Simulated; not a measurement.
# Two runs on TiO$_{2}$

System: TiO$_{2}$ (Pbcn, 12 atoms in the cell).
Method of run A: DFT, r2SCAN, PAW, plane waves, scalar-relativistic, no spin polarisation.

The structure derives from an entry of the Crystallography Open Database. Text and figures count atoms from 1; the logs count them from 0 in places.

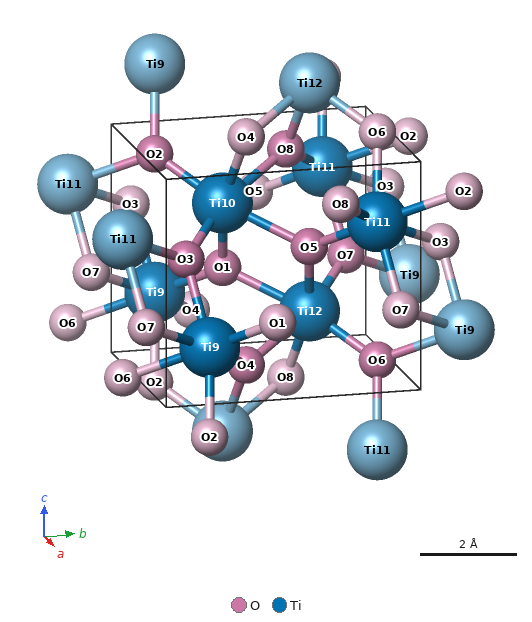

**Figure 1.** The structure as given in the input (ball-and-stick view of the cell of the calculation, seen slightly off an axis; neighbours outside the cell are drawn fainter; atoms are numbered from 1 in the order of the input). Near neighbours in the crystal (not all of them lie inside the picture): O has 3 Ti at 1.89 to 2.05 Å; Ti has 6 O at 1.89 to 2.05 Å.

### Input file, run A
```yaml
crystal:
  lattice:
    - [4.515, 0.0, 0.0]
    - [0.0, 5.497, 0.0]
    - [0.0, 0.0, 4.939]
  atoms:
    - { symbol: O, position: [0.286, 0.376, 0.412] }
    - { symbol: O, position: [0.214, 0.124, 0.912] }
    - { symbol: O, position: [0.786, 0.124, 0.588] }
    - { symbol: O, position: [0.714, 0.376, 0.088] }
    - { symbol: O, position: [0.714, 0.624, 0.588] }
    - { symbol: O, position: [0.786, 0.876, 0.088] }
    - { symbol: O, position: [0.214, 0.876, 0.412] }
    - { symbol: O, position: [0.286, 0.624, 0.912] }
    - { symbol: Ti, position: [0.0, 0.171, 0.25] }
    - { symbol: Ti, position: [0.5, 0.329, 0.75] }
    - { symbol: Ti, position: [0.0, 0.829, 0.75] }
    - { symbol: Ti, position: [0.5, 0.671, 0.25] }
hamiltonian:
  xc: r2scan
  pseudopotentials: { kind: paw }
basis:
  ecutwfc: 500
kpoints:
  mp_grid: { grid: [3, 3, 3] }
scf:
  occupations: { method: fermi_dirac, width: 0.05 }
  lower_state_search: "off"
output:
  forces: true
  stress: true
```

Launched with:
```bash
dft run input.yaml --threads 4 --pin off --max-ram 9216MiB --backend cpu --events-out ev --progress --plain --runs-dir out
```

Hardware: 4 threads of Arm Neoverse V1, 24 GiB of memory available, shared host.

### Output, shortened to warnings, some set-up lines, iterations and results (run A)
```
Basis set: ecut = 500 eV, 3099 PW (Γ), exchange–correlation on 144×180×160 points (64 copies of the dense FFT grid, shifted against one another)
Symmetry: 8 space group operations
k-points: 8 of 27
Initial density: superposition of atomic densities (neutral atoms: chi_scale 0, normalization atom), corrected by the library's trained network
[...]
SCF iter   1: F=-14584.265644 eV  HF=-14584.983453 eV  |F-HF|=7.18e-1  |Δ(HF+E_count)|=         —  Δρ=2.80e-2  dr2=1.11e0  dr2_τ=7.89e-1  ethr=1.77e-3  ⟨swp⟩=5.1  Hψ=1871  …
SCF iter   2: F=-14584.970361 eV  HF=-14585.036251 eV  |F-HF|=6.59e-2  |Δ(HF+E_count)|=   5.28e-2  Δρ=1.26e-2  dr2=9.41e-2  dr2_τ=5.79e-2  ethr=1.16e-3  ⟨swp⟩=3.0  Hψ=1020  …
SCF iter   3: F=-14585.021785 eV  HF=-14585.025267 eV  |F-HF|=3.48e-3  |Δ(HF+E_count)|=   1.10e-2  Δρ=4.28e-3  dr2=1.24e-2  dr2_τ=1.15e-3  ethr=9.81e-5  ⟨swp⟩=2.0  Hψ=776  …
SCF iter   4: F=-14585.024830 eV  HF=-14585.025206 eV  |F-HF|=3.76e-4  |Δ(HF+E_count)|=   6.10e-5  Δρ=1.24e-3  dr2=9.85e-4  dr2_τ=2.17e-4  ethr=1.30e-5  ⟨swp⟩=2.0  Hψ=712  …
SCF iter   5: F=-14585.025306 eV  HF=-14585.025309 eV  |F-HF|=2.42e-6  |Δ(HF+E_count)|=   1.03e-4  Δρ=1.84e-4  dr2=4.63e-5  dr2_τ=2.92e-6  ethr=1.03e-6  ⟨swp⟩=2.0  Hψ=658  …
SCF iter   6: F=-14585.025322 eV  HF=-14585.025323 eV  |F-HF|=6.96e-7  |Δ(HF+E_count)|=   1.40e-5  Δρ=4.01e-5  dr2=2.85e-6  dr2_τ=1.13e-7  ethr=4.83e-8  ⟨swp⟩=2.0  Hψ=772  …
SCF iter   7: F=-14585.025323 eV  HF=-14585.025323 eV  |F-HF|=1.46e-7  |Δ(HF+E_count)|=   1.71e-7  Δρ=1.39e-5  dr2=2.85e-7  dr2_τ=1.34e-8  ethr=2.97e-9  ⟨swp⟩=2.0  Hψ=626  …
SCF iter   8: F=-14585.025323 eV  HF=-14585.025323 eV  |F-HF|=3.23e-9  |Δ(HF+E_count)|=  6.78e-10  Δρ=2.45e-6  dr2=7.26e-9  dr2_τ=3.48e-10  ethr=1.04e-10  ⟨swp⟩=4.0  Hψ=1458  …
SCF 1 converged in 8 iterations: F = -14585.025323 eV  dr2 = 7.26e-9
SCF converged after 8 iterations
Free energy (F): -14585.025323 eV
Harris-Foulkes:  -14585.025323 eV  (|F-HF|=3.23e-9)
Internal energy: -14585.025323 eV  (E = F + TS)
E sigma→0 (E₀):  -14585.025323 eV
Fermi energy:    10.292781 eV
--- Per-component energies (eV) ---
  E_band       = -846.763991
  E_kinetic    = 2505.230249
  E_local      = -6019.177027  (includes V_loc(G=0)·N_el)
  E_nonlocal   = 384.709857
  E_hartree    = 2287.786003
  E_xc         = -966.439765
  E_vxc        = -1387.211717  (∫ρ·V_xc dr)
  E_paw        = -5495.493063  (= ΣΔE_a)
  E_vpaw       = -996.984986  (= ΣTr[D̂ρ^β])
  E_aug_tail   = 0.008846  (compensation charges beyond the density's cutoff)
  E_vtau       = 91.088364  (kinetic-family band-sum trace: ∫τ·v_τ [+ j·A + Jᵃ·Aᵃ] dr)
  E_ewald      = -7280.381068
  E_core_change = -1.269356  (= ΣΔE_core)
  E_smearing   = -0.000000  (= −TS)
  E_closure    = 0.000000  (closes the sum)
  Σ components = -14585.025323   (vs F -14585.025323, Δ=0.00e0)
--- Forces (eV/Å), atoms counted from 1 ---
  atom   1  O     -0.70464312    -0.07007899     0.13511993
  atom   2  O      0.70464312     0.07007899     0.13511993
  atom   3  O     -0.70464312     0.07007899    -0.13511993
  atom   4  O      0.70464312    -0.07007899    -0.13511993
  atom   5  O      0.70464312     0.07007899    -0.13511993
  atom   6  O     -0.70464312    -0.07007899    -0.13511993
  atom   7  O      0.70464312    -0.07007899     0.13511993
  atom   8  O     -0.70464312     0.07007899     0.13511993
  atom   9  Ti    -0.00000000     0.04740082     0.00000000
  atom  10  Ti     0.00000000    -0.04740082     0.00000000
  atom  11  Ti     0.00000000    -0.04740082     0.00000000
  atom  12  Ti    -0.00000000     0.04740082     0.00000000
  max |Σ_I F_I| component: 2.22e-16 eV/Å
--- Stress (GPa, compression-positive) ---
        4.193201       0.000000       0.000000
        0.000000       0.162350       0.000000
        0.000000       0.000000       0.223162
  P = ⅓ Tr σ = 1.5262 GPa (15.262 kbar)
```

For run B the input was changed thus:
```diff
+  write_density: true
+  write_potential: true
+  elf: true
+  volumetric_format: npy
+magnetization:
+  spin_polarized: true
```

How does run B compare with run A?

The energy is the same within 0.01 meV per atom. With spin allowed, the absolute moment of the cell comes to 0.00 μB. No starting moments were typed, and not all magnetic orders were tried. The SCF takes 12 iterations against 8. On the same kind of shared host run B took about 1.7 times as long. The two runs start from different initial densities, which also moves the count.

### Output, shortened to warnings, some set-up lines, iterations and results (run B)
```
Basis set: ecut = 500 eV, 3099 PW (Γ), exchange–correlation on 144×180×160 points (64 copies of the dense FFT grid, shifted against one another)
Symmetry: 8 space group operations
k-points: 8 of 27
Initial density: superposition of atomic densities (chi_scale 0.1, normalization cell, long waves kept (reshape's long-wave potential 0.00 eV rms))
[...]
SCF iter   1: F=-14581.003594 eV  HF=-14584.937794 eV  |F-HF|=3.93e0  |Δ(HF+E_count)|=         —  Δρ=4.12e-2 (↑4.12e-2 ↓4.12e-2)  dr2=8.28e0  dr2_τ=3.72e-1  dr2_m=0.00e0  …
SCF iter   2: F=-14584.637476 eV  HF=-14584.586970 eV  |F-HF|=5.05e-2  |Δ(HF+E_count)|=   3.51e-1  Δρ=2.23e-2 (↑2.23e-2 ↓2.23e-2)  dr2=1.92e0  dr2_τ=5.17e-2  dr2_m=0.00e0  …
SCF iter   3: F=-14584.096114 eV  HF=-14584.147715 eV  |F-HF|=5.16e-2  |Δ(HF+E_count)|=   4.39e-1  Δρ=1.46e-2 (↑1.46e-2 ↓1.42e-2)  dr2=6.61e-1  dr2_τ=1.21e-2  dr2_m=2.16e-2  …
SCF iter   4: F=-14584.959061 eV  HF=-14584.901221 eV  |F-HF|=5.78e-2  |Δ(HF+E_count)|=         —  Δρ=1.39e-2 (↑1.32e-2 ↓1.39e-2)  dr2=5.78e-1  dr2_τ=1.04e-2  dr2_m=1.83e-2  …
SCF iter   5: F=-14584.994333 eV  HF=-14584.973598 eV  |F-HF|=2.07e-2  |Δ(HF+E_count)|=         —  Δρ=9.15e-3 (↑9.15e-3 ↓9.15e-3)  dr2=2.97e-1  dr2_τ=4.80e-3  dr2_m=0.00e0  …
SCF iter   6: F=-14585.009442 eV  HF=-14585.001835 eV  |F-HF|=7.61e-3  |Δ(HF+E_count)|=   2.82e-2  Δρ=6.49e-3 (↑6.49e-3 ↓6.49e-3)  dr2=1.56e-1  dr2_τ=2.41e-3  dr2_m=0.00e0  …
SCF iter   7: F=-14585.025281 eV  HF=-14585.024733 eV  |F-HF|=5.48e-4  |Δ(HF+E_count)|=   2.29e-2  Δρ=6.81e-4 (↑6.81e-4 ↓6.81e-4)  dr2=2.02e-3  dr2_τ=4.23e-5  dr2_m=0.00e0  …
SCF iter   8: F=-14585.025299 eV  HF=-14585.025285 eV  |F-HF|=1.48e-5  |Δ(HF+E_count)|=   5.52e-4  Δρ=1.62e-4 (↑1.62e-4 ↓1.62e-4)  dr2=1.54e-4  dr2_τ=2.16e-6  dr2_m=0.00e0  …
SCF iter   9: F=-14585.025312 eV  HF=-14585.025313 eV  |F-HF|=7.74e-7  |Δ(HF+E_count)|=   2.81e-5  Δρ=3.86e-5 (↑3.86e-5 ↓3.86e-5)  dr2=7.07e-6  dr2_τ=1.49e-7  dr2_m=0.00e0  …
SCF iter  10: F=-14585.025315 eV  HF=-14585.025325 eV  |F-HF|=1.01e-5  |Δ(HF+E_count)|=   1.23e-5  Δρ=4.90e-5 (↑4.90e-5 ↓4.90e-5)  dr2=1.15e-5  dr2_τ=2.63e-7  dr2_m=0.00e0  …
SCF iter  11: F=-14585.025323 eV  HF=-14585.025323 eV  |F-HF|=1.35e-7  |Δ(HF+E_count)|=   1.99e-6  Δρ=8.56e-6 (↑8.56e-6 ↓8.56e-6)  dr2=2.82e-7  dr2_τ=1.00e-8  dr2_m=0.00e0  …
SCF iter  12: F=-14585.025323 eV  HF=-14585.025323 eV  |F-HF|=2.87e-9  |Δ(HF+E_count)|=   8.72e-9  Δρ=1.64e-6 (↑1.64e-6 ↓1.64e-6)  dr2=8.95e-9  dr2_τ=2.82e-10  dr2_m=0.00e0  …
SCF 1 converged in 12 iterations: F = -14585.025323 eV  dr2 = 8.95e-9
SCF converged after 12 iterations
Magnetization: 0.0000 μB (48.0000 up, 48.0000 down)
Absolute magnetization: 0.0000 μB (∫|ρ↑−ρ↓|)
Spin contamination: 0.0000 ħ² per cell (⟨S²⟩ above its minimum at these occupations)
Per-site moments (μB) at R_I (Å): [(0.0, 0.7802128071158055), (0.0, 0.7802128071158055), (0.0, 0.7802128071158055), (0.0, 0.7802128071158055), (0.0, 0.7802128071158054), (0.0, 0.7802128071158054), (0.0, 0.7802128071158054), (0.0, 0.7802128071158054), (0.0, 0.7802128071158055), (0.0, …
Free energy (F): -14585.025323 eV
Harris-Foulkes:  -14585.025323 eV  (|F-HF|=2.87e-9)
Internal energy: -14585.025323 eV  (E = F + TS)
E sigma→0 (E₀):  -14585.025323 eV
Fermi energy:    10.292750 eV
--- Per-component energies (eV) ---
  E_band       = -846.767179
  E_kinetic    = 2505.231154
  E_local      = -6019.180614  (includes V_loc(G=0)·N_el)
  E_nonlocal   = 384.710670
  E_hartree    = 2287.788391
  E_xc         = -966.439775
  E_vxc        = -1387.211773  (∫ρ·V_xc dr)
  E_paw        = -5495.493571  (= ΣΔE_a)
  E_vpaw       = -996.985402  (= ΣTr[D̂ρ^β])
  E_aug_tail   = 0.008846  (compensation charges beyond the density's cutoff)
  E_vtau       = 91.088397  (kinetic-family band-sum trace: ∫τ·v_τ [+ j·A + Jᵃ·Aᵃ] dr)
  E_ewald      = -7280.381068
  E_core_change = -1.269356  (= ΣΔE_core)
  E_smearing   = -0.000000  (= −TS)
  E_closure    = 0.000000  (closes the sum)
  Σ components = -14585.025323   (vs F -14585.025323, Δ=0.00e0)
--- Forces (eV/Å), atoms counted from 1 ---
  atom   1  O     -0.70462341    -0.07008075     0.13512466
  atom   2  O      0.70462341     0.07008075     0.13512466
  atom   3  O     -0.70462341     0.07008075    -0.13512466
  atom   4  O      0.70462341    -0.07008075    -0.13512466
  atom   5  O      0.70462341     0.07008075    -0.13512466
  atom   6  O     -0.70462341    -0.07008075    -0.13512466
  atom   7  O      0.70462341    -0.07008075     0.13512466
  atom   8  O     -0.70462341     0.07008075     0.13512466
  atom   9  Ti    -0.00000000     0.04739769     0.00000000
  atom  10  Ti     0.00000000    -0.04739769    -0.00000000
  atom  11  Ti     0.00000000    -0.04739769     0.00000000
  atom  12  Ti    -0.00000000     0.04739769    -0.00000000
  max |Σ_I F_I| component: 1.11e-16 eV/Å
--- Stress (GPa, compression-positive) ---
        4.193096       0.000000       0.000000
        0.000000       0.162253       0.000000
        0.000000       0.000000       0.222912
  P = ⅓ Tr σ = 1.5261 GPa (15.261 kbar)
```

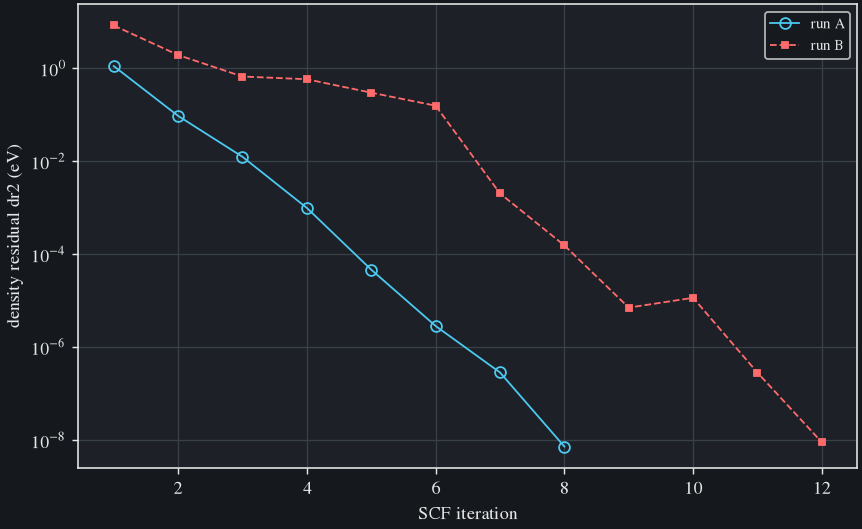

**Figure 2.** Convergence of the two runs: density residual dr2 against the SCF iteration. Run A takes 8 iterations in all, and run B takes 12.

### The two runs side by side

| quantity | run A | run B |
| --- | --- | --- |
| outcome | converged | converged |
| free energy per atom (eV) | −1215.4188 | −1215.4188 |
| pressure (GPa) | 1.53 | 1.53 |
| largest force (eV/Å) | 0.721 | 0.721 |
| SCF iterations | 8 | 12 |
| irreducible k-points | 8 | 8 |
| plane waves at Γ | 3099 | 3099 |
| gap on the mesh (eV) | – | 2.83 |
| net moment of the cell (μB) | – | 0.00 |
| absolute moment of the cell (μB) | – | 0.00 |
| wall time (shared host) | 5.2 s | 8.9 s |

For run B: Warnings: spin is on but no starting moments are given.
